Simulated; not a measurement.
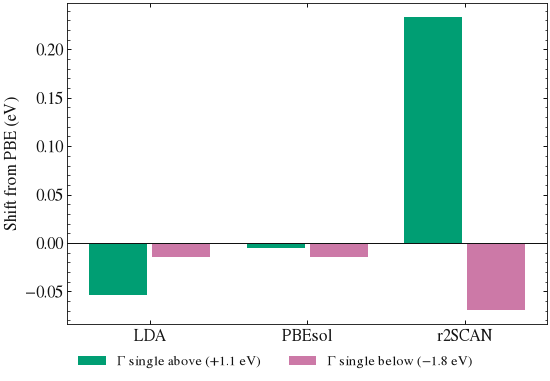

Levels near the Fermi level of hcp La, space group P6_3/mmc (No. 194), 2 atoms in the cell (a = 3.750 Å, c = 6.070 Å (hexagonal axes)), a metal, by four methods on one cell, as shifts from PBE. Each level is counted from the Fermi level of its run and named by k point, degeneracy (spin aside) and side; the legend gives its PBE energy.

Question: Which method departs most from PBE, and how?

Answer: r2SCAN: it moves Γ single above by +0.23 eV and Γ single below by −0.07 eV. At these levels the other methods stay within 0.05 eV of PBE.

| method | Γ single above (eV) | Γ single below (eV) |
| --- | --- | --- |
| LDA | 1.02 | −1.78 |
| PBE | 1.07 | −1.76 |
| PBEsol | 1.07 | −1.78 |
| r2SCAN | 1.31 | −1.83 |

Settings. LDA: all-electron LAPW, 8×8×5 k mesh, Fermi-Dirac smearing of 0.05 eV. PBE: all-electron LAPW, 8×8×5 k mesh, Fermi-Dirac smearing of 0.05 eV. PBEsol: all-electron LAPW, 8×8×5 k mesh, Fermi-Dirac smearing of 0.05 eV. r2SCAN: all-electron LAPW, 8×8×5 k mesh, Fermi-Dirac smearing of 0.05 eV. No run carries moments or holds spin-orbit coupling.

Spin-orbit coupling is left out, which matters for La. This isn't the form of La at room conditions, which is double hcp. The Fermi levels are those of this mesh and smearing.

Wall time of the runs with 2 atoms in the input: LDA band structure, 5.7 s; r2SCAN band structure, 6.8 s; PBEsol band structure, 8.9 s; PBE single point, 9.8 s. They ran on 2 threads of various Arm Neoverse and Intel Xeon processors. Each time covers all that its run computed. The hosts were shared, so the times are rough. The program was a development build.
